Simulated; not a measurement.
# What a change does: single-point calculation on Fe5Co3

System: Fe5Co3 (Imm2, 8 atoms in the cell).
Method of run A: DFT PBE, scalar-relativistic, plane waves, PAW, spin-polarised.

The structure derives from a Materials Project entry. Text and figures count atoms from 1; the logs count them from 0 in places.

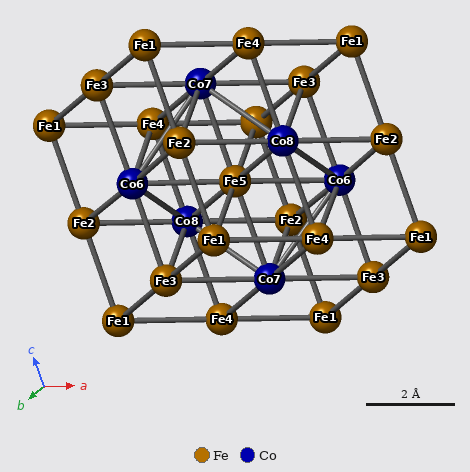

Fig. 1: The input geometry (ball-and-stick view of the cell of the calculation, seen at an oblique angle; atoms are numbered from 1 in the order of the input).

### The input, run A
```yaml
crystal:
  lattice:
    - [-2.770908, 2.770908, 2.770908]
    - [2.770908, -2.770908, 2.770908]
    - [2.770908, 2.770908, -2.770908]
  atoms:
    - { symbol: Fe, position: [0.0, 0.0, 0.0], spin: 2.37 }
    - { symbol: Fe, position: [0.0, 0.0, 0.5], spin: 2.66 }
    - { symbol: Fe, position: [0.0, 0.5, 0.0], spin: 2.66 }
    - { symbol: Fe, position: [0.5, 0.0, 0.0], spin: 2.66 }
    - { symbol: Fe, position: [0.5, 0.5, 0.5], spin: 2.66 }
    - { symbol: Co, position: [0.0090223133, 0.5090223133, 0.5], spin: 1.81 }
    - { symbol: Co, position: [0.5, 0.5, 0.0], spin: 1.81 }
    - { symbol: Co, position: [0.5, 0.0, 0.5], spin: 1.81 }
magnetization:
  spin_polarized: true
basis:
  ecutwfc: 500
  fft_grid_basis: typed
kpoints:
  mp_grid: { grid: [10, 10, 10] }
hamiltonian:
  xc: pbe
  pseudopotentials: { kind: paw }
scf:
  occupations: { method: gaussian, width: 0.05 }
output:
  forces: true
  stress: true
  eigenvalues: true
  bader: true
  write_density: true
  volumetric_format: npy
  populations: true
```

Command:
```bash
dft run input.yaml --threads 2 --pin off --max-ram 4096MiB --backend cpu --events-out ev --progress --plain --runs-dir out
```

Hardware: 2 threads of Arm Neoverse N1, 98 GiB of memory available, shared host.

### Output, shortened to warnings, some set-up lines, iterations and results (run A)
```
Basis set: ecut = 500 eV, 2171 PW (Γ), exchange–correlation on 72×72×72 points (8 copies of the dense FFT grid, shifted against one another)
Symmetry: 4 space group operations
k-points: 171 of 1000 (time reversal used)
Initial density: superposition of atomic densities (chi_scale 0.1, normalization cell)
[...]
SCF iter   1: F=—  HF=-37779.229715 eV  |F-HF|=—  |Δ(HF+E_count)|=         —  Δρ=1.09e-1 (↑3.87e-2 ↓1.09e-1)  dr2=1.02e1  dr2_m=1.47e0  M=17.882 μB ∫|m|=18.103 μB  β_m=0.30  …
SCF iter   2: F=—  HF=-37776.147224 eV  |F-HF|=—  |Δ(HF+E_count)|=    3.08e0  Δρ=6.18e-2 (↑2.32e-2 ↓6.18e-2)  dr2=1.23e0  dr2_m=1.30e0  M=18.393 μB ∫|m|=18.763 μB  β_m=0.41  …
SCF iter   3: F=—  HF=-37778.892959 eV  |F-HF|=—  |Δ(HF+E_count)|=    2.75e0  Δρ=2.54e-2 (↑2.54e-2 ↓2.31e-2)  dr2=7.57e-2  dr2_m=4.13e-1  M=18.396 μB ∫|m|=18.984 μB  β_m=0.60 …
SCF iter   4: F=—  HF=-37780.778806 eV  |F-HF|=—  |Δ(HF+E_count)|=    1.89e0  Δρ=1.78e-2 (↑1.78e-2 ↓1.41e-2)  dr2=3.93e-1  dr2_m=5.24e-2  M=18.233 μB ∫|m|=19.032 μB  β_m=0.70 …
SCF iter   5: F=—  HF=-37780.995126 eV  |F-HF|=—  |Δ(HF+E_count)|=   2.16e-1  Δρ=1.28e-2 (↑1.28e-2 ↓3.21e-3)  dr2=1.24e-1  dr2_m=2.26e-2  M=18.180 μB ∫|m|=19.051 μB  β_m=0.66 …
[... 7 lines ...]
SCF iter  13: F=—  HF=-37781.013219 eV  |F-HF|=—  |Δ(HF+E_count)|=   8.43e-8  Δρ=1.81e-5 (↑1.50e-5 ↓1.81e-5)  dr2=5.66e-7  dr2_m=1.66e-8  M=18.114 μB ∫|m|=19.041 μB  β_m=0.71 …
SCF iter  14: F=—  HF=-37781.013219 eV  |F-HF|=—  |Δ(HF+E_count)|=   3.27e-8  Δρ=9.21e-6 (↑5.58e-6 ↓9.21e-6)  dr2=1.09e-7  dr2_m=3.58e-9  M=18.114 μB ∫|m|=19.041 μB  β_m=0.75 …
SCF iter  15: F=—  HF=-37781.013219 eV  |F-HF|=—  |Δ(HF+E_count)|=   4.63e-9  Δρ=2.44e-6 (↑1.59e-6 ↓2.44e-6)  dr2=8.81e-9  dr2_m=2.73e-10  M=18.114 μB ∫|m|=19.041 μB  …
SCF iter  16: F=-37781.013219 eV  HF=-37781.013219 eV  |F-HF|=1.59e-9  |Δ(HF+E_count)|=  1.46e-10  Δρ=1.53e-6 (↑4.81e-7 ↓1.53e-6)  dr2=2.21e-9  dr2_m=3.22e-10  M=18.114 μB …
SCF 1 converged in 16 iterations: F = -37781.013219 eV  dr2 = 2.21e-9
SCF converged after 16 iterations
Magnetization: 18.1140 μB (74.5570 up, 56.4430 down)
Absolute magnetization: 19.0430 μB (∫|ρ↑−ρ↓|, with the PAW one-centre terms)
Spin contamination: 0.2967 ħ² per cell (⟨S²⟩ above its minimum at these occupations)
Per-site moments (μB) at R_I (Å): [(2.3692463175106306, 0.9898666468141817), (2.654113529079902, 0.9781037794064417), (2.6541135290799045, 0.9781037794064418), (2.654113529079903, 0.9781037794064417), (2.6541135290799023, 0.978103779406442), (1.8091399095381842, 0.9781037794064417), …
Free energy (F): -37781.013219 eV
Harris-Foulkes:  -37781.013219 eV  (|F-HF|=1.59e-9)
Internal energy: -37781.009201 eV  (E = F + TS)
E sigma→0 (E₀):  -37781.011210 eV
Entropy (-TS):   -0.004018 eV (-0.502 meV/atom)
Fermi energy:    20.093483 eV
--- Per-component energies (eV) ---
  E_band       = -1651.649111
  E_kinetic    = 3122.844380
  E_local      = -18353.718065  (includes V_loc(G=0)·N_el)
  E_nonlocal   = 2461.388719
  E_hartree    = 7733.353210
  E_xc         = -1070.869266
  E_vxc        = -1380.576614  (∫ρ·V_xc dr)
  E_paw        = -11382.508478  (= ΣΔE_a)
  E_vpaw       = -2968.295020  (= ΣTr[D̂ρ^β])
  E_aug_tail   = 0.001474  (compensation charges beyond the density's cutoff)
  E_ewald      = -20291.501174
  E_smearing   = -0.004018  (= −TS)
  E_closure    = -0.000000  (closes the sum)
  Σ components = -37781.013219   (vs F -37781.013219, Δ=0.00e0)
--- Forces (eV/Å), atoms counted from 1 ---
  atom   1  Fe     0.00000000     0.00000000     0.01024738
  atom   2  Fe     0.12331458    -0.12489087     0.11309496
  atom   3  Fe    -0.12331458    -0.12489087     0.11309496
  atom   4  Fe     0.12331458     0.12489087     0.11309496
  atom   5  Fe    -0.12331458     0.12489087     0.11309496
  atom   6  Co     0.00000000     0.00000000    -0.65443856
  atom   7  Co     0.00000000     0.00000000     0.01949989
  atom   8  Co     0.00000000     0.00000000     0.17231014
  max |Σ_I F_I| component: 1.32e-6 eV/Å
--- Stress (GPa, compression-positive) ---
       19.505655       0.000000       0.000000
        0.000000      19.511497       0.000000
        0.000000       0.000000      19.551140
  P = ⅓ Tr σ = 19.5228 GPa (195.228 kbar)
--- Löwdin populations: 8 sites ---
  site symbol       q [e]    m [muB]
     0     Fe     15.8597     2.4419
     1     Fe     15.7639     2.7161
     2     Fe     15.7639     2.7161
     3     Fe     15.7639     2.7161
     4     Fe     15.7639     2.7161
     5     Co     16.7457     1.7917
     6     Co     16.7459     1.7923
     7     Co     16.7461     1.7912
  spilling = 0.014100 (of n_electrons = 131.000000)
--- Bader charges: 8 sites ---
[...]
```

The input of run B differs as follows (lines with − go, lines with + come):
```diff
-    - { symbol: Co, position: [0.0090223133, 0.5090223133, 0.5], spin: 1.81 }
+    - { symbol: Co, position: [0.0, 0.5, 0.5], spin: 1.81 }
+total_charge: -0.5
```

What does this change do to the results?

The total energies belong to different systems, so their difference says nothing on which is more stable or more accurate. The net moment of the cell goes from 18.11 to 17.92 μB. The pressure goes from 19.52 to 13.44 GPa. The largest force goes from 0.654 to 0.000 eV/Å. A charged cell is computed with a uniform neutralising background, so its energy and pressure depend on the cell and aren't those of a real crystal. The SCF takes 14 iterations against 16. The irreducible k-points go from 171 to 47. On the same kind of shared host run B took about 0.21 times as long.

### Output, shortened to warnings, some set-up lines, iterations and results (run B)
```
Basis set: ecut = 500 eV, 2171 PW (Γ), exchange–correlation on 72×72×72 points (8 copies of the dense FFT grid, shifted against one another)
Symmetry: 48 space group operations
k-points: 47 of 1000
Initial density: superposition of atomic densities (chi_scale 0.1, normalization cell)
[...]
SCF iter   1: F=—  HF=-37771.491516 eV  |F-HF|=—  |Δ(HF+E_count)|=         —  Δρ=1.28e-1 (↑6.74e-2 ↓1.28e-1)  dr2=1.83e1  dr2_m=1.28e0  M=17.586 μB ∫|m|=17.779 μB  β_m=0.30  …
SCF iter   2: F=—  HF=-37765.559605 eV  |F-HF|=—  |Δ(HF+E_count)|=    5.93e0  Δρ=6.89e-2 (↑1.76e-2 ↓6.89e-2)  dr2=2.19e0  dr2_m=1.27e0  M=18.283 μB ∫|m|=18.622 μB  β_m=0.39  …
SCF iter   3: F=—  HF=-37768.025823 eV  |F-HF|=—  |Δ(HF+E_count)|=    2.47e0  Δρ=2.55e-2 (↑2.55e-2 ↓2.49e-2)  dr2=1.04e-1  dr2_m=4.31e-1  M=18.200 μB ∫|m|=18.743 μB  β_m=0.57 …
SCF iter   4: F=—  HF=-37770.484776 eV  |F-HF|=—  |Δ(HF+E_count)|=    2.46e0  Δρ=2.00e-2 (↑2.00e-2 ↓1.60e-2)  dr2=4.42e-1  dr2_m=7.67e-2  M=18.003 μB ∫|m|=18.744 μB  β_m=0.75 …
SCF iter   5: F=—  HF=-37770.932532 eV  |F-HF|=—  |Δ(HF+E_count)|=   4.48e-1  Δρ=1.68e-2 (↑1.68e-2 ↓4.52e-3)  dr2=2.16e-1  dr2_m=3.71e-2  M=17.953 μB ∫|m|=18.782 μB  β_m=0.70 …
[... 5 lines ...]
SCF iter  11: F=—  HF=-37770.939511 eV  |F-HF|=—  |Δ(HF+E_count)|=   1.12e-5  Δρ=1.05e-4 (↑8.17e-5 ↓1.05e-4)  dr2=1.87e-5  dr2_m=6.20e-7  M=17.915 μB ∫|m|=18.789 μB  β_m=0.72 …
SCF iter  12: F=—  HF=-37770.939508 eV  |F-HF|=—  |Δ(HF+E_count)|=   3.02e-6  Δρ=1.50e-5 (↑1.16e-5 ↓1.50e-5)  dr2=2.77e-7  dr2_m=2.61e-8  M=17.915 μB ∫|m|=18.789 μB  β_m=0.86 …
SCF iter  13: F=—  HF=-37770.939508 eV  |F-HF|=—  |Δ(HF+E_count)|=   5.60e-8  Δρ=6.05e-6 (↑6.05e-6 ↓3.66e-6)  dr2=4.80e-8  dr2_m=1.63e-9  M=17.915 μB ∫|m|=18.789 μB  β_m=0.81 …
SCF iter  14: F=-37770.939508 eV  HF=-37770.939508 eV  |F-HF|=4.23e-8  |Δ(HF+E_count)|=   7.60e-9  Δρ=4.11e-6 (↑3.12e-6 ↓4.11e-6)  dr2=4.17e-8  dr2_m=1.12e-9  M=17.915 μB …
SCF 1 converged in 14 iterations: F = -37770.939508 eV  dr2 = 4.17e-8
SCF converged after 14 iterations
Magnetization: 17.9151 μB (74.7076 up, 56.7924 down)
Absolute magnetization: 18.7910 μB (∫|ρ↑−ρ↓|, with the PAW one-centre terms)
Spin contamination: 0.2689 ħ² per cell (⟨S²⟩ above its minimum at these occupations)
Per-site moments (μB) at R_I (Å): [(2.366130014193801, 0.9898666468141817), (2.6197708221635785, 0.9898666468141817), (2.6197708221635794, 0.9898666468141817), (2.6197708221635763, 0.9898666468141817), (2.61977082216358, 0.9898666468141817), (1.786520694882768, 0.9898666468141817), …
Free energy (F): -37770.939508 eV
Harris-Foulkes:  -37770.939508 eV  (|F-HF|=4.23e-8)
Internal energy: -37770.934000 eV  (E = F + TS)
E sigma→0 (E₀):  -37770.936754 eV
Entropy (-TS):   -0.005508 eV (-0.689 meV/atom)
Fermi energy:    20.257538 eV
--- Per-component energies (eV) ---
  E_band       = -1635.125551
  E_kinetic    = 3134.531086
  E_local      = -18361.920538  (includes V_loc(G=0)·N_el)
  E_nonlocal   = 2470.506330
  E_hartree    = 7744.369014
  E_xc         = -1076.115069
  E_vxc        = -1387.513504  (∫ρ·V_xc dr)
  E_paw        = -11389.069273  (= ΣΔE_a)
  E_vpaw       = -2979.477816  (= ΣTr[D̂ρ^β])
  E_aug_tail   = 0.001478  (compensation charges beyond the density's cutoff)
  E_ewald      = -20293.237029
  E_smearing   = -0.005508  (= −TS)
  E_closure    = -0.000000  (closes the sum)
  E_deformation_potential = -15.001876  (in the stress; not in F)
  Σ components = -37770.939508   (vs F -37770.939508, Δ=0.00e0)
--- Forces (eV/Å), atoms counted from 1 ---
  atom   1  Fe    -0.00000000     0.00000000    -0.00000000
  atom   2  Fe     0.00000000    -0.00000000    -0.00000000
  atom   3  Fe     0.00000000     0.00000000     0.00000000
  atom   4  Fe     0.00000000    -0.00000000     0.00000000
  atom   5  Fe     0.00000000     0.00000000     0.00000000
  atom   6  Co    -0.00000000    -0.00000000     0.00000000
  atom   7  Co     0.00000000     0.00000000     0.00000000
  atom   8  Co     0.00000000     0.00000000    -0.00000000
  max |Σ_I F_I| component: 3.10e-28 eV/Å
--- Stress (GPa, compression-positive) ---
       13.444908       0.000000      -0.000000
        0.000000      13.444908       0.000000
       -0.000000      -0.000000      13.444908
  P = ⅓ Tr σ = 13.4449 GPa (134.449 kbar)
--- Löwdin populations: 8 sites ---
  site symbol       q [e]    m [muB]
     0     Fe     15.9058     2.4392
     1     Fe     15.8196     2.6775
     2     Fe     15.8196     2.6775
     3     Fe     15.8196     2.6775
     4     Fe     15.8196     2.6775
     5     Co     16.7907     1.7705
     6     Co     16.7907     1.7705
     7     Co     16.7907     1.7705
[...]
```

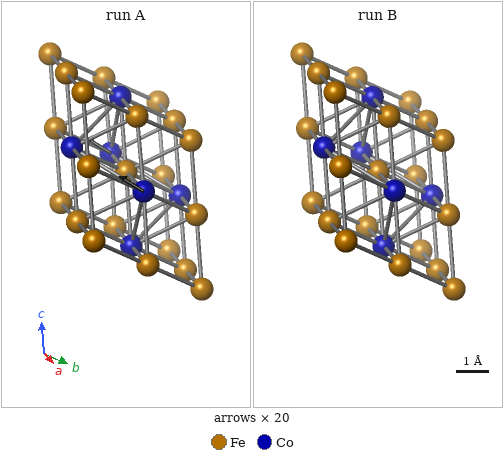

Fig. 2: The two input geometries at one scale (ball-and-stick view of the cell of the calculation, seen slightly off an axis). The black arrows on the first give the shifts of the atoms relative to the cell, magnified 20 times. The atom that moves furthest is a Co atom (0.050 Å). Fe stays in place. The cell doesn't change. Among the contacts that change: Co–Co 2.821 → 2.771 Å, Co–Co 2.721 → 2.771 Å, Co–Fe 2.429 → 2.400 Å, Co–Fe 2.371 → 2.400 Å.

### The two runs side by side

| quantity | run A | run B |
| --- | --- | --- |
| outcome | converged | converged |
| free energy per atom (eV) | −4722.6267 | −4721.3674 |
| energy per atom, smearing taken to zero (eV) | −4722.6264 | −4721.3671 |
| gap on the mesh (eV) | 0.00 | 0.00 |
| net moment of the cell (μB) | 18.11 | 17.92 |
| absolute moment of the cell (μB) | 19.04 | 18.79 |
| pressure (GPa) | 19.52 | 13.44 |
| largest force (eV/Å) | 0.654 | 0.000 |
| SCF iterations | 16 | 14 |
| irreducible k-points | 171 | 47 |
| plane waves at Γ | 2171 | 2171 |
| wall time (shared host) | 14 min | 3 min |

For run A: The cell is under a pressure of 19.5 GPa at this level, so it is not at its volume of zero pressure.
